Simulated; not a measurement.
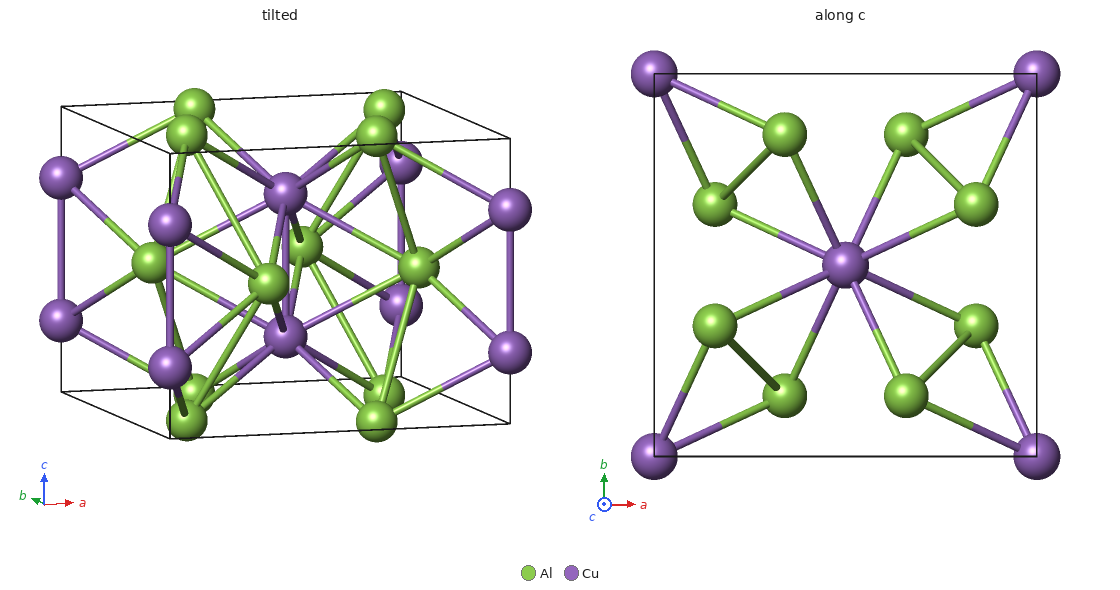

We look at a ball-and-stick model of the crystal slightly off an axis and along the c axis. The frame is the conventional unit cell; atoms at its boundary are shown with their periodic copies. Cell: a = 6.05 Å, b = 6.05 Å, c = 4.88 Å, α = 90.00°, β = 90.00°, γ = 90.00°.

The starting point was a structure as deposited in the Crystallography Open Database. Earlier steps of the study, as a rule a relaxation of our own, may have changed the cell and positions, so they can lie some per cent off the listed ones. It went into a calculation with the program.

Q: Describe the arrangement of the atoms.

A: Its composition is Al$_{2}$Cu. Space group: I4/mcm (No. 140). Lattice: body-centred tetragonal. Cell content 8 Al, 4 Cu; Z = 4. By contacts within bonding range, the coordination numbers are Al 7 and Cu 10.

Setup: unnamed code, DFT PBEsol, scalar-relativistic, plane waves, PAW; 420 eV cutoff, k-points about 0.17 Å⁻¹ apart, Gaussian smearing of 0.1 eV, no spin polarisation.

Q: Does it come out as a metal, or with a gap?

A: No gap: in this calculation bands cross the Fermi level.

Q: How are the electrons shared out in a Bader analysis?

A: Al +0.84 e; Cu -1.67 e.

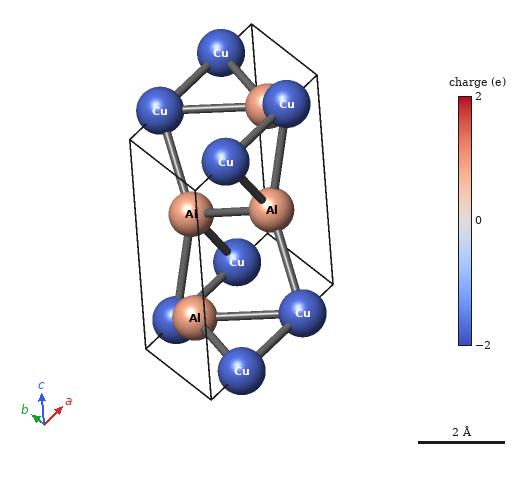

The atoms coloured by those charges. The run's cell of 6 atoms is drawn in a reduced setting, so axes and origin can differ from the first picture.

Q: Does the calculation find this structure at rest?

A: No. The largest force is 0.07 eV/Å, on Al. The pressure is -3.2 GPa, so the cell would contract.

The PBEsol single point behind this (6 atoms in its input) took 86 s on one thread of Intel Xeon Platinum 8488C (Sapphire Rapids), with a peak memory of 0.66 GiB. The command was `dft run input.yaml --threads 1 --pin off --max-ram 2560MiB --backend cpu --events-out ev --progress --plain --runs-dir out`. The host was shared with other jobs. The program was a development build.
